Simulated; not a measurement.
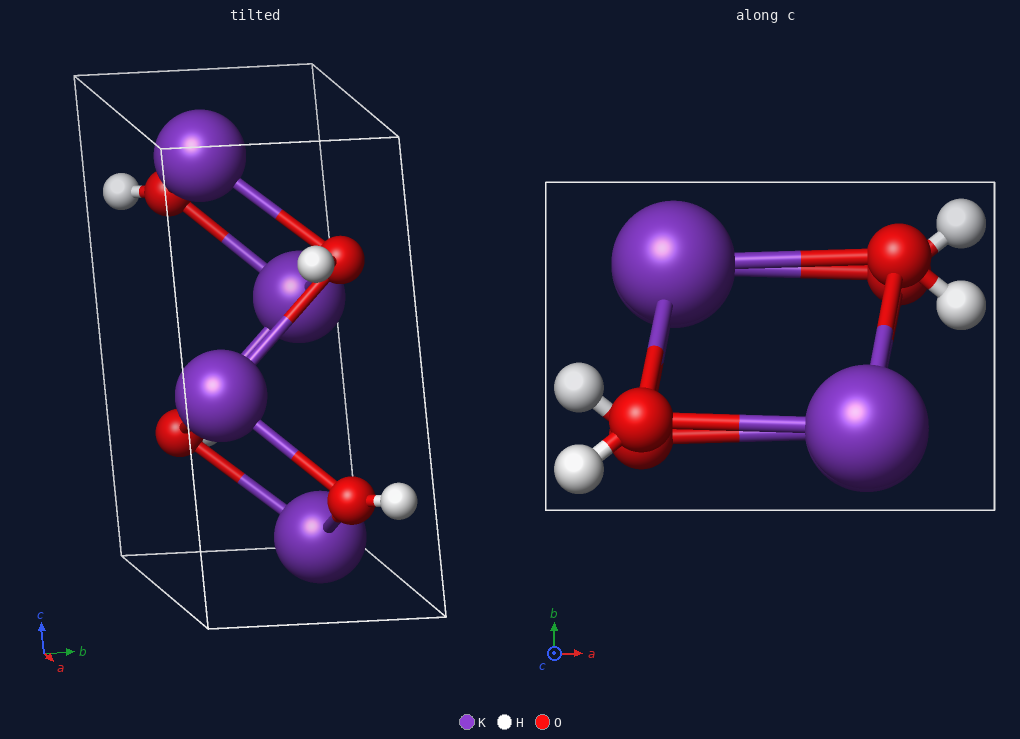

The figure gives a ball-and-stick picture of the atoms, viewed slightly off an axis and along the c axis. The conventional unit cell is drawn as a box. Cell: a = 5.92 Å, b = 3.95 Å, c = 7.95 Å, α = 90.00°, β = 113.95°, γ = 90.00°.

Origin of the cell: a structure as deposited in the Crystallography Open Database, scaled to 100.9 % of the listed volume. The atoms were relaxed in a fixed cell with DFT, PAW plane waves, PBE.

> Notes on the structure:

The material is KHO. Space group P2_1/c (No. 14), lattice primitive monoclinic. In the cell are 4 K, 4 H, 4 O, which makes 4 formula units. H bonds to one O at about 1.0 Å. O bonds to six K and one H (about 2.7 to 3.1 Å to K, 1.0 Å to H). With all bonds counted the structure is a three-dimensional framework. Leaving out the bonds to K, what remains is separate HO groups.

The numbers come from DFT, PAW plane waves, PBE, using a cutoff energy of 420 eV, k-points about 0.38 Å⁻¹ apart, Fermi-Dirac smearing of 0.1 eV, no spin polarisation.

> Metal or not?

An insulator at this level, with a gap of 3.79 eV on the k-mesh.

> List the Bader charges.

K +0.82 e; H +0.50 e; O -1.33 e.

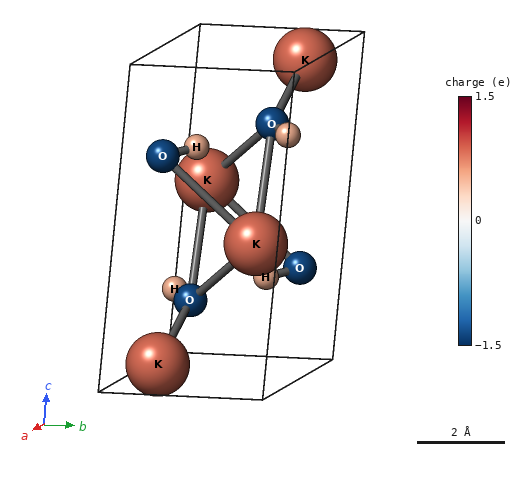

The atoms coloured by those charges. The run's cell of 12 atoms is drawn, so axes and origin can differ from the first picture.

> Do the forces and the stress vanish for this geometry?

No. All forces vanish to within 0.01 eV/Å. The pressure is 0.7 GPa, so the cell would expand.

Timing: the run behind this (12 atoms in its input) needed 62 s of wall time on 2 threads of Arm Neoverse V2, with a peak memory of 0.45 GiB. Launch command: `dft run input.yaml --threads 2 --pin off --max-ram 3584MiB --backend cpu --events-out ev --progress --plain --runs-dir out`. The host was shared with other jobs. The program was a development build.
